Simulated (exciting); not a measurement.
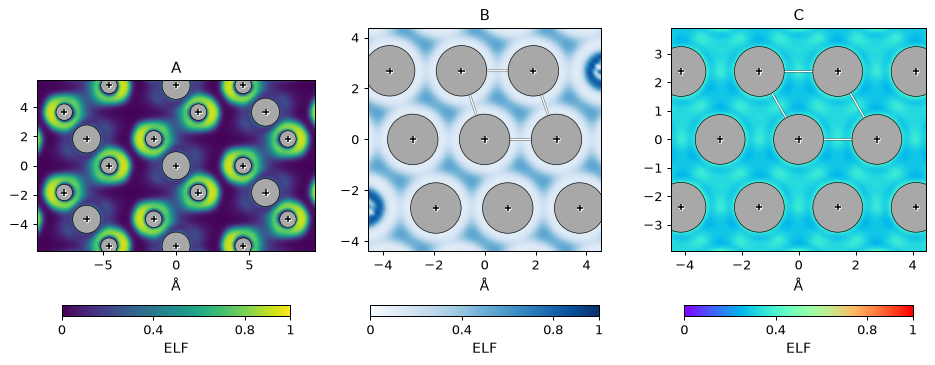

The ELF of 3 systems, each on a plane through atoms (crosses mark nuclei in the plane; grey discs cover the cores).

The calculation used Kohn-Sham DFT of a periodic cell, PBEsol, all-electron LAPW+lo, shipped species files (exciting sodium).

System 1: Ir, the (001) plane of the conventional cell. Space group P6₃/mmc; a cell that goes back to a database of computed crystals (as listed there, or changed since), not necessarily the ambient phase.

```
CELL_PARAMETERS angstrom
2.75138 0.00000 0.00000
-1.37569 2.38276 0.00000
0.00000 0.00000 4.46229
ATOMIC_POSITIONS crystal
Ir 0.33333 0.66667 0.25000
Ir 0.66667 0.33333 0.75000
```

System 2: MoS2, the (110) plane of the conventional cell. Space group R-3m; not relaxed (largest force 0.8 eV/Å).

System 3: Ti, the (100) plane of the conventional cell. Space group P-1.

```xyz
1
Lattice="1.6198 1.6008 1.6144 -1.6045 -1.6445 1.6428 1.6651 -1.6614 -1.5991" Properties=species:S:1:pos:R:3 pbc="T T T"
Ti    0.0000    0.0000    0.0000
```

Question: Which map belongs to which system?

Answer: Panel A is system 2, MoS2: the plane holds Mo and S. Mo–S (2.39 Å): the ELF peaks at about 0.80 in the valence shell of S, 0.8 Å from its nucleus, and is about 0.40 at the midpoint. Panel B is system 3, Ti: the plane holds Ti. Ti–Ti (2.84 Å): the ELF is about 0.20 at the midpoint (no localised pair shows between them). Panel C is system 1, Ir: the plane holds Ir. Ir–Ir (2.75 Å): the ELF is about 0.35 at the midpoint.

Time and hardware: 3 timed runs behind this (PBEsol single point) needed 1.9 to 10 min of wall time each, on one thread of various Arm Neoverse and Intel Xeon processors. Launch command: `OMP_NUM_THREADS=1 exciting_smp`. The hosts were shared, so the times are rough.
